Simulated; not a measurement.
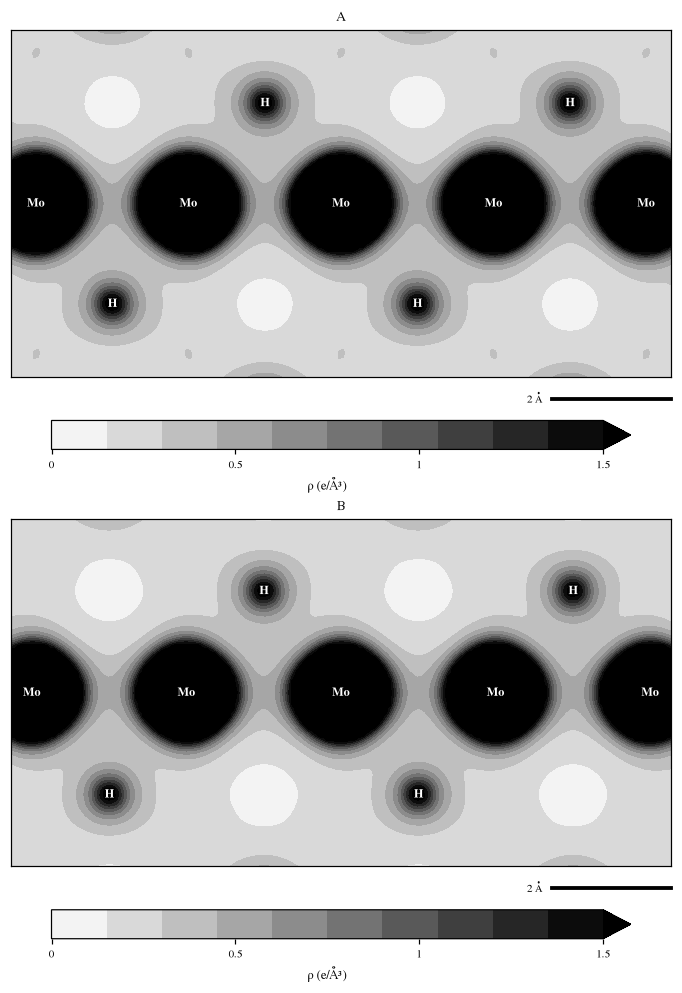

MoH. The valence charge density (pseudo) of two cells that differ in size, on the (110) plane of each (indices in the axes of the calculation cell), at one length scale and on one colour scale: B has 9.7 Å³ an atom and A 9.4.

The calculation used an electronic-structure code, Kohn-Sham DFT of a periodic cell, PBE, built-in PAW.

The density is the valence pseudo-density of a PAW calculation; it isn't the true density close to the nuclei.

What does the compression do to the bonding and the properties?

Answer. From the larger cell to the smaller, the shortest Mo–Mo contact goes from 2.59 to 2.55 Å; Mo–H goes from 2.14 to 2.11 Å, and the density at its midpoint from 0.47 to 0.5 e/Å³; the pressure goes from −7 to 0.9 GPa.

Timing: of two timed runs behind this (PBE single point; inputs of 4 atoms), the shorter took 0.96 s of wall time and the longer 0.99 s, on 2 threads of AMD EPYC 7R43 (Zen 3). The hosts were shared with other jobs. The program was a development build.
